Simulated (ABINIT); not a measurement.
# SrMoO3 (Pm-3m) in ABINIT: reference runs

Aim: a first look at SrMoO3 with PBE, on the cell as given and on a disturbed one.

All numbers are computed with ABINIT 10.8.3 (patched build); they aren't measurements. Logs are shortened: lines on timing, memory, paths and dates and some standing lists are left out, and cuts for length are marked. The log counts tension as positive stress, the text compression.

### 1 The crystal as given

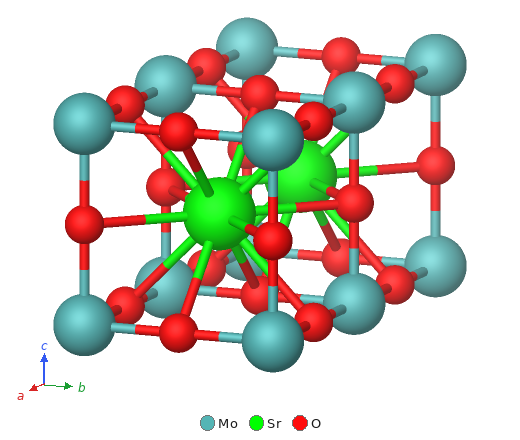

The structure, seen slightly off an axis (molybdenum teal, strontium green, oxygen red).

The cell is a database's computed one.

### 2 Single point, PBE

Contents of run.abi:

```
# Pseudopotentials
pp_dirpath "./"
pseudos "Mo.GGA_PBE-JTH.xml, Sr.GGA_PBE-JTH.xml, O.GGA_PBE-JTH.xml"

# Structure
structure "poscar:POSCAR"
natom 5

# Plane-wave basis
ecut 625.861884 eV
pawecutdg 45.0

# k points
kptopt 1
ngkpt 7 7 7
nshiftk 1
shiftk 0.0 0.0 0.0

# Exchange and correlation
ixc 11

# Bands and occupations
nband 26
occopt 3
tsmear 0.05 eV

# SCF cycle
nstep 100
tolvrs 1.0e-9

# Output
iomode 3
prtwf 0
prteig 0
prtebands 0
prtden 1
prtvha 1
prtvclmb 1
prtpot 1
```

Contents of POSCAR:

```
SrMoO3
1.0
    4.0805790000      0.0000000000      0.0000000000
    0.0000000000      4.0805790000      0.0000000000
    0.0000000000      0.0000000000      4.0805790000
Mo Sr O
1 1 3
Direct
    0.0000000000      0.0000000000      0.0000000000  Mo
    0.5000000000      0.5000000000      0.5000000000  Sr
    0.0000000000      0.0000000000      0.5000000000  O
    0.0000000000      0.5000000000      0.0000000000  O
    0.5000000000      0.0000000000      0.0000000000  O
```

Potentials or basis: JTH PAW PBE v2.0.

Started as:

```console
$ abinit run.abi > log 2>&1
```

run.abo:

```text
.Version 10.8.3 of ABINIT
 Symmetries : space group Pm -3 m (#221); Bravais cP (primitive cubic)
================================================================================
 Values of the parameters that define the memory need of the present run
     intxc =       0    ionmov =       0      iscf =      17    lmnmax =      18
     lnmax =       6     mgfft =      36  mpssoang =       3    mqgrid =    3001
     natom =       5  nloc_mem =       2    nspden =       1   nspinor =       1
    nsppol =       1      nsym =      48    n1xccc =       1    ntypat =       3
    occopt =       3   xclevel =       2
       mpw =        2437          nfft =       46656          nkpt =          20
 PAW method is used; the additional fine FFT grid is defined by:
   mgfftf=        48    nfftf =    110592
================================================================================
================================================================================

--------------------------------------------------------------------------------
------------- Echo of variables that govern the present computation ------------
--------------------------------------------------------------------------------
 -outvars: echo values of preprocessed input variables --------
            acell      1.0000000000E+00  1.0000000000E+00  1.0000000000E+00 Bohr
              amu      9.59400000E+01  8.76200000E+01  1.59994000E+01
             ecut      2.30000000E+01 Hartree
              ixc          11
         kptrlatt        7    0    0      0    7    0      0    0    7
          kptrlen      5.39782372E+01
            natom           5
            nband          26
            ngfft          36      36      36
          ngfftdg          48      48      48
             nkpt          20
            nstep         100
             nsym          48
           ntypat           3
           occopt           3
        pawecutdg      4.50000000E+01 Hartree
         pawxcdev           0
        prtebands           0
           prteig           0
           prtpot           1
         prtvclmb           1
           prtvha           1
            prtwf           0
            rprim      7.7111767451E+00  0.0000000000E+00  0.0000000000E+00
                       0.0000000000E+00  7.7111767451E+00  0.0000000000E+00
                       0.0000000000E+00  0.0000000000E+00  7.7111767451E+00
          spgroup         221
           tolvrs      1.00000000E-09
           tsmear      1.83746611E-03 Hartree
            typat      1  2  3  3  3
           useylm           1
           xangst      0.0000000000E+00  0.0000000000E+00  0.0000000000E+00
                       2.0402895000E+00  2.0402895000E+00  2.0402895000E+00
                       0.0000000000E+00  0.0000000000E+00  2.0402895000E+00
                       0.0000000000E+00  2.0402895000E+00  0.0000000000E+00
                       2.0402895000E+00  0.0000000000E+00  0.0000000000E+00
            xcart      0.0000000000E+00  0.0000000000E+00  0.0000000000E+00
                       3.8555883726E+00  3.8555883726E+00  3.8555883726E+00
                       0.0000000000E+00  0.0000000000E+00  3.8555883726E+00
                       0.0000000000E+00  3.8555883726E+00  0.0000000000E+00
                       3.8555883726E+00  0.0000000000E+00  0.0000000000E+00
             xred      0.0000000000E+00  0.0000000000E+00  0.0000000000E+00
                       5.0000000000E-01  5.0000000000E-01  5.0000000000E-01
                       0.0000000000E+00  0.0000000000E+00  5.0000000000E-01
                       0.0000000000E+00  5.0000000000E-01  0.0000000000E+00
                       5.0000000000E-01  0.0000000000E+00  0.0000000000E+00
            znucl       42.00000   38.00000    8.00000

================================================================================

 chkinp: Checking input parameters for consistency.

================================================================================
== DATASET  1 ==================================================================

--- !DatasetInfo
iteration_state: {dtset: 1, }
dimensions: {natom: 5, nkpt: 20, mband: 26, nsppol: 1, nspinor: 1, nspden: 1, mpw: 2437, }
cutoff_energies: {ecut:  23.0, pawecutdg:  45.0, }
electrons: {nelect:   4.20000000E+01, charge:   0.00000000E+00, occopt:   3.00000000E+00, tsmear:   1.83746611E-03, }
meta: {optdriver: 0, ionmov: 0, optcell: 0, iscf: 17, paral_kgb: 0, }
...

 Exchange-correlation functional for the present dataset will be:
  GGA: Perdew-Burke-Ernzerhof functional - ixc=11
  J.P.Perdew, K.Burke, M.Ernzerhof, PRL 77, 3865 (1996)

 Real(R)+Recip(G) space primitive vectors, cartesian coordinates (Bohr,Bohr^-1):
 R(1)=  7.7111767  0.0000000  0.0000000  G(1)=  0.1296819  0.0000000  0.0000000
[... 112 lines left out ...]
    4        1.41465          4.56263872
    5        1.41465          4.56263872

================================================================================

 ----iterations are completed or convergence reached----

 Mean square residual over all n,k,spin=   18.731E-07; max=  18.100E-05
 reduced coordinates (array xred) for    5 atoms
       0.000000000000      0.000000000000      0.000000000000
       0.500000000000      0.500000000000      0.500000000000
       0.000000000000      0.000000000000      0.500000000000
       0.000000000000      0.500000000000      0.000000000000
       0.500000000000      0.000000000000      0.000000000000
 rms dE/dt=  0.0000E+00; max dE/dt=  0.0000E+00; dE/dt below (all hartree)
    1       0.000000000000      0.000000000000      0.000000000000
    2       0.000000000000      0.000000000000      0.000000000000
    3       0.000000000000      0.000000000000      0.000000000000
    4       0.000000000000      0.000000000000      0.000000000000
    5       0.000000000000      0.000000000000      0.000000000000

 cartesian coordinates (angstrom) at end:
    1      0.00000000000000     0.00000000000000     0.00000000000000
    2      2.04028950000000     2.04028950000000     2.04028950000000
    3      0.00000000000000     0.00000000000000     2.04028950000000
    4      0.00000000000000     2.04028950000000     0.00000000000000
    5      2.04028950000000     0.00000000000000     0.00000000000000

 cartesian forces (hartree/bohr) at end:
    1     -0.00000000000000    -0.00000000000000    -0.00000000000000
    2     -0.00000000000000    -0.00000000000000    -0.00000000000000
    3     -0.00000000000000    -0.00000000000000    -0.00000000000000
    4     -0.00000000000000    -0.00000000000000    -0.00000000000000
    5     -0.00000000000000    -0.00000000000000    -0.00000000000000
 frms,max,avg= 0.0000000E+00 0.0000000E+00   0.000E+00  0.000E+00  0.000E+00 h/b

 cartesian forces (eV/Angstrom) at end:
    1     -0.00000000000000    -0.00000000000000    -0.00000000000000
    2     -0.00000000000000    -0.00000000000000    -0.00000000000000
    3     -0.00000000000000    -0.00000000000000    -0.00000000000000
    4     -0.00000000000000    -0.00000000000000    -0.00000000000000
    5     -0.00000000000000    -0.00000000000000    -0.00000000000000
 frms,max,avg= 0.0000000E+00 0.0000000E+00   0.000E+00  0.000E+00  0.000E+00 e/A
 length scales=  1.000000000000  1.000000000000  1.000000000000 bohr
              =  0.529177210544  0.529177210544  0.529177210544 angstroms
 Fermi (or HOMO) energy (hartree) =   0.31212   Average Vxc (hartree)=  -0.39683
 Eigenvalues (hartree) for nkpt=  20  k points:
 kpt#   1, nband= 26, wtk=  0.00292, kpt=  0.0000  0.0000  0.0000 (reduced coord)
  -1.99195   -1.03965   -1.03965   -1.03965   -1.00995   -0.42347   -0.39971   -0.39971
  -0.34678   -0.34678   -0.34678    0.11256    0.11256    0.11256    0.16417    0.16417
   0.16417    0.18254    0.18254    0.18254    0.24994    0.24994    0.24994    0.36652
   0.36652    0.39233
      occupation numbers for kpt#   1
   2.00000    2.00000    2.00000    2.00000    2.00000    2.00000    2.00000    2.00000
   2.00000    2.00000    2.00000    2.00000    2.00000    2.00000    2.00000    2.00000
   2.00000    2.00000    2.00000    2.00000    2.00000    2.00000    2.00000    0.00000
   0.00000    0.00000
 prteigrs : prtvol=0 or 1, do not print more k-points.

--- !EnergyTerms
iteration_state     : {dtset: 1, }
comment             : Components of total free energy in Hartree
kinetic             :  4.15390039086488E+01
hartree             :  3.41313528516206E+01
xc                  : -1.95560239025578E+01
Ewald energy        : -1.13775925203977E+02
psp_core            :  5.93577738184907E+00
local_psp           : -1.12557695690148E+02
PAW spherical_terms :  1.57466294524565E+01
internal            : -1.48536881202107E+02
'-kT*entropy'       : -1.23643512237791E-03
total_energy        : -1.48538117637230E+02
total_energy_eV     : -4.04192809127762E+03
...

--- !EnergyTermsDC
iteration_state     : {dtset: 1, }
comment             : '"Double-counting" decomposition of free energy'
band_energy         : -1.40499140760686E+01
Ewald energy        : -1.13775925203977E+02
psp_core            :  5.93577738184907E+00
xc_dc               : -3.03529113954136E+01
PAW spherical_terms :  3.70609258152864E+00
internal            : -1.48536880712081E+02
'-kT*entropy'       : -1.23643512237791E-03
total_energy_dc     : -1.48538117147204E+02
total_energy_dc_eV  : -4.04192807794333E+03
...

--- !EnergyTermsWithPAWCore
iteration_state     : {dtset: 1, }
comment             : 'Components of total free energy, including PAW core contributions'
Total energy        : -7.45455975710544E+03
Total energy DC     : -7.45455975661541E+03
Total energy (eV)   : -2.02848904844342E+05
Total energy DC (eV): -2.02848904831008E+05
...

 Cartesian components of stress tensor (hartree/bohr^3)
  sigma(1 1)=  3.41008630E-04  sigma(3 2)=  0.00000000E+00
  sigma(2 2)=  3.41008630E-04  sigma(3 1)=  0.00000000E+00
  sigma(3 3)=  3.41008630E-04  sigma(2 1)=  0.00000000E+00

-Cartesian components of stress tensor (GPa)         [Pressure= -1.0033E+01 GPa]
- sigma(1 1)=  1.00328203E+01  sigma(3 2)=  0.00000000E+00
- sigma(2 2)=  1.00328203E+01  sigma(3 1)=  0.00000000E+00
- sigma(3 3)=  1.00328203E+01  sigma(2 1)=  0.00000000E+00

== END DATASET(S) ==============================================================
================================================================================

 -outvars: echo values of variables after computation  --------
            acell      1.0000000000E+00  1.0000000000E+00  1.0000000000E+00 Bohr
           etotal     -1.4853811715E+02
            fcart     -0.0000000000E+00 -0.0000000000E+00 -0.0000000000E+00
                      -0.0000000000E+00 -0.0000000000E+00 -0.0000000000E+00
                      -0.0000000000E+00 -0.0000000000E+00 -0.0000000000E+00
                      -0.0000000000E+00 -0.0000000000E+00 -0.0000000000E+00
                      -0.0000000000E+00 -0.0000000000E+00 -0.0000000000E+00
            rprim      7.7111767451E+00  0.0000000000E+00  0.0000000000E+00
                       0.0000000000E+00  7.7111767451E+00  0.0000000000E+00
                       0.0000000000E+00  0.0000000000E+00  7.7111767451E+00
           strten      3.4100863000E-04  3.4100863000E-04  3.4100863000E-04
                       0.0000000000E+00  0.0000000000E+00  0.0000000000E+00
           xangst      0.0000000000E+00  0.0000000000E+00  0.0000000000E+00
                       2.0402895000E+00  2.0402895000E+00  2.0402895000E+00
                       0.0000000000E+00  0.0000000000E+00  2.0402895000E+00
                       0.0000000000E+00  2.0402895000E+00  0.0000000000E+00
                       2.0402895000E+00  0.0000000000E+00  0.0000000000E+00
             xred      0.0000000000E+00  0.0000000000E+00  0.0000000000E+00
                       5.0000000000E-01  5.0000000000E-01  5.0000000000E-01
                       0.0000000000E+00  0.0000000000E+00  5.0000000000E-01
                       0.0000000000E+00  5.0000000000E-01  0.0000000000E+00
                       5.0000000000E-01  0.0000000000E+00  0.0000000000E+00
 Calculation completed.
```

It took 72 s on 1 thread of Intel Xeon at 2.70GHz, shared host; peak memory 0.17 GiB.

What came out:

* Free energy: -4041.9281 eV
* Pressure: -10.0 GPa
* Band gap on the k mesh: none (metal or under the smearing width)
* Valence electrons inside the program's atomic spheres: Mo 11.16; Sr 7.26; O 4.56

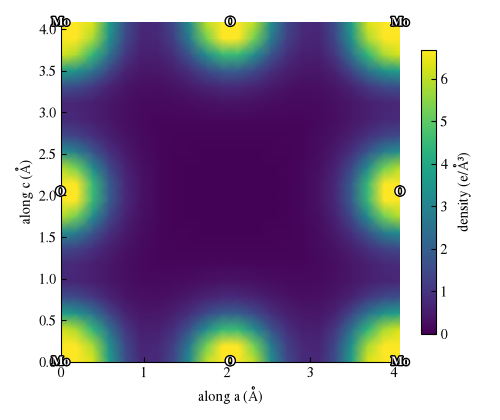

Electron density as the program wrote it (valence pseudo-density with compensation charges) in the ac plane at y = 0.000 (fractional), which holds Mo and O.

(Part 1 of 2 ends here.)
